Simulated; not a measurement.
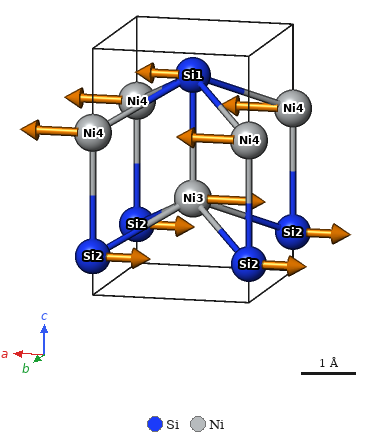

The lowest optical mode of crystalline SiNi, space group Pmmn (No. 59), at the zone centre. The orange arrows give the relative displacements of the atoms. Style: ball-and-stick. Shown: the cell of the calculation, from a free direction.

All numbers below come from DFT PBE, scalar-relativistic, plane waves, PAW.

Input file:
```yaml
crystal:
  lattice:
    - [3.0286104789, 0.0, 0.0]
    - [0.0, 3.2832079633, 0.0]
    - [0.0, 0.0, 4.7143288799]
  atoms:
    - { symbol: Si, position: [0.5, 0.5, 0.8430786165] }
    - { symbol: Si, position: [0.0, 0.0, 0.1569213835] }
    - { symbol: Ni, position: [0.5, 0.5, 0.3420589963] }
    - { symbol: Ni, position: [0.0, 0.0, 0.6579410037] }
basis:
  ecutwfc: 420
kpoints:
  mp_grid: { grid: [16, 14, 10] }
hamiltonian:
  xc: pbe
scf:
  occupations: { method: fermi_dirac, width: 0.15 }
output:
  eigenvalues: true
phonons:
  method: dfpt
  eigenvectors: true
```

Launched with:
```bash
dft run input.yaml --threads 1 --pin off --max-ram 2560MiB --backend cpu --events-out ev --progress --plain --runs-dir out
```

The frequencies depend somewhat on the k-mesh and the smearing.

Q: Is this crystal at a minimum with respect to the drawn distortion?

A: Yes: this softest mode has a real frequency, and so have all others here. That speaks for this wave vector alone: the rest of the zone isn't judged here. This is the B₂g mode at 5.20 THz, the lowest optical level, Raman-active by symmetry. All motion is along a; atoms of one kind move against one another, with no net shift of any sublattice; it mainly bends the Ni–Si bonds; the kinetic energy is shared as Ni 78 %, Si 22 %.

Limits of the set-up: an element that often carries a moment was run without spin polarisation.

The PBE phonon run behind this needed 8.5 min on one thread of Intel Xeon Platinum 8175M (Skylake/Cascade Lake), with a peak memory of 1.9 GiB. The host was shared, and the program was a development build.
